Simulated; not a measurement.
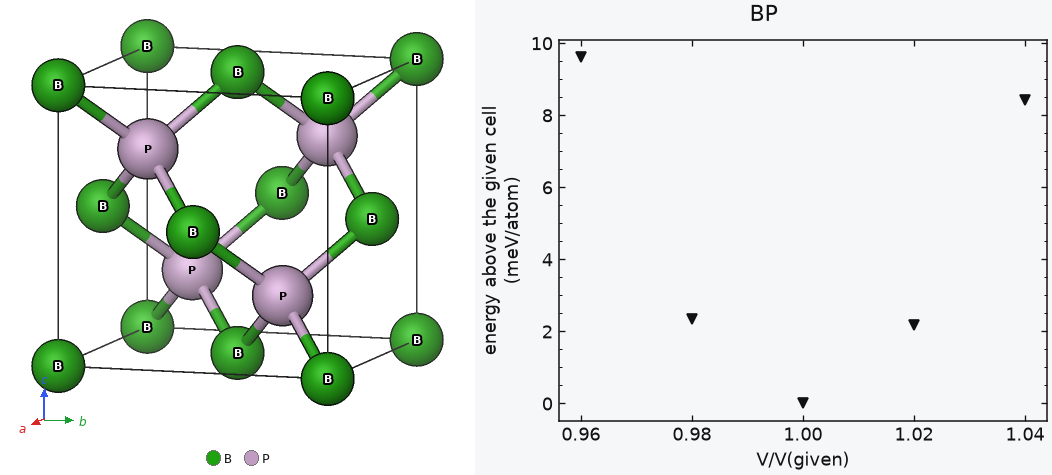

The picture above shows the energy above the given cell against V/V(given) for BP, space group F-43m (No. 216). The conventional cell is drawn beside the plot.

The given structure:
```yaml
crystal:
  lattice:
    - [0.00000, 2.29785, 2.29785]
    - [2.29785, 0.00000, 2.29785]
    - [2.29785, 2.29785, 0.00000]
  atoms:
    - { symbol: B, position: [0.00000, 0.00000, 0.00000] }
    - { symbol: P, position: [0.75000, 0.75000, 0.75000] }
```

Computed with an electronic-structure code: plane-wave density functional theory, PAW datasets, Gaussian smearing 0.05 eV: equation of state, the given zero-pressure cell scaled in volume with shape and atoms relaxed (as far as symmetry leaves them free). Level: BLYP, no spin polarisation. The state reached is without moments.

```csv
setting,value
exact exchange fraction,0
fraction rule,fixed
exchange screening,0 1/Å
wave cutoff,420 eV
k mesh,8×8×8
```

V(given) is 12.13 Å³/atom.

From this curve and the settings, what does the calculation give for the pressure at the same points?

The pressure falls from 6.56 GPa at V/V(given) 0.96 to −5.38 GPa at 1.04, and changes sign near 1.00.

| V/V(given) | pressure (GPa) |
| --- | --- |
| 0.96 | 6.56 |
| 0.98 | 3.12 |
| 1.00 | 0.00 |
| 1.02 | −2.82 |
| 1.04 | −5.38 |

Timing: 5 of the runs behind this (BLYP single point; inputs of 2 atoms) needed 0.54 to 0.73 s of wall time each (median 0.58 s), on 4 threads of Arm Neoverse V1. Launch command: `dft run input.yaml --threads 4 --pin off --max-ram 8192MiB --backend cpu --events-out ev --progress --plain --runs-dir out`. The hosts were shared with other jobs. The program was a development build.
